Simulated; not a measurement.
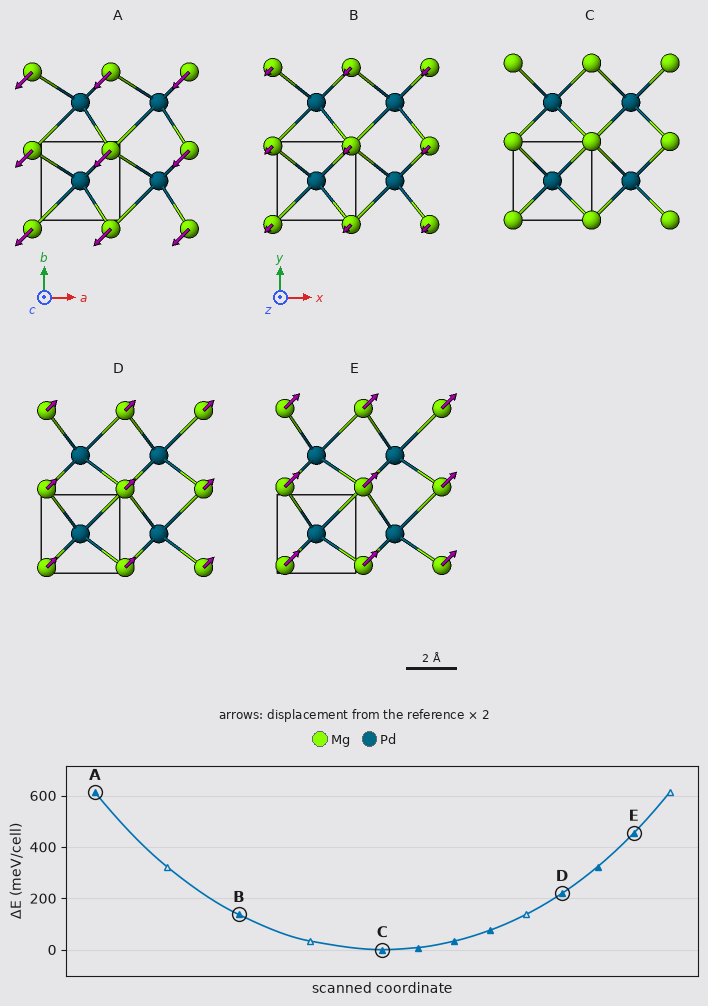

Frames of a one-coordinate scan of solid MgPd (Pm-3m). Hollow markers are points alike by symmetry, not computed again. A ball-and-stick model of the cell of the calculation, repeated 2 × 2 × 3 with one cell outlined, seen along the c axis. Purple arrows: displacements from the reference.

Level of theory: DFT PBEsol, scalar-relativistic, plane waves, PAW. Set-up: plane-wave cutoff 420 eV; k-point mesh 16 × 16 × 16; occupations gaussian; smearing width 0.15 eV; no spin polarisation. Energies (free energies at the smearing named) are counted from the cell as listed in its source, which wasn't relaxed.

> What is being scanned?

The whole Mg sublattice is shifted rigidly, along Cartesian [1 1 0], all else fixed. In the frames the displacement is −0.50 Å (A), −0.25 Å (B), 0.00 Å (C), 0.3125 Å (D), 0.4375 Å (E). Of the computed points the lowest is at the displacement 0.00 Å, 0 meV/cell. The end points stand at 612 meV/cell (−0.50 Å) and 612 meV/cell (0.50 Å). The curvature at zero is about 4.2 eV/Å² per cell. The well is symmetric. At the highest point the shortest interatomic distance is 2.35 Å, against 2.74 Å in the reference. The distortion takes the space group from Pm-3m to Amm2.

Timing: 9 of the runs behind this (PBEsol single point; inputs of 2 atoms) took 6.7 to 43 s of wall time each (median 32 s), on one thread of Arm Neoverse V1. Launch command: `dft run input.yaml --threads 1 --pin off --max-ram 2560MiB --backend cpu --events-out ev --progress --plain --runs-dir out`. The hosts were shared, and the program was a development build.
